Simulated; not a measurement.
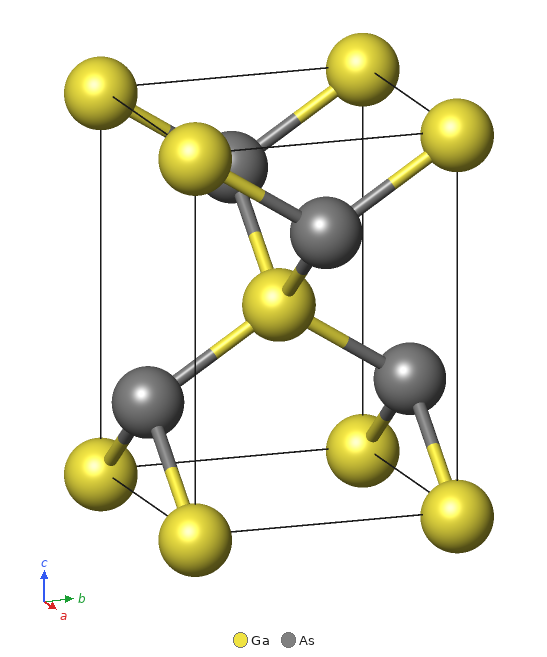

An orthographic ball-and-stick view of the structure, slightly off an axis. Atoms at the boundary of the conventional unit cell (the box) are drawn once for each face, edge or corner they touch.

Bonding distances used: As–Ga up to 3.03 Å (cut-off distances).

Q: Which compound is drawn?

A: GaAs. The cell holds 2 Ga, 2 As, counting shared atoms by their share.

Q: Which Bravais lattice does it have?

A: Body-centred orthorhombic.

Q: Identify the space group.

A: Imm2 (No. 44), with Ga on 2a and As on 2b.

Q: Describe the environment of the Ga atoms.

A: Each Ga has four As in a distorted tetrahedral arrangement.

Q: In how many dimensions do the bonds extend?

A: The bonds build a three-dimensional framework.

The structure comes from a structure as deposited in the Crystallography Open Database. The cell was then strained or its atoms displaced on purpose. An electronic-structure calculation with the program was run on it.

At this level of theory the cell isn't at rest (force components up to 1.2 eV/Å), so its distances can differ from those at equilibrium, the more so the softer the solid.

The PBE single point behind this (2 atoms in its input) took 11 s of wall time on 2 threads of Intel Xeon at 2.5 GHz (Skylake/Cascade Lake), with a peak memory of 0.48 GiB. The command was `dft run input.yaml --threads 2 --pin off --max-ram 5120MiB --backend cpu --events-out ev --progress --plain --runs-dir out`. The host was shared with other jobs. The program was a development build.
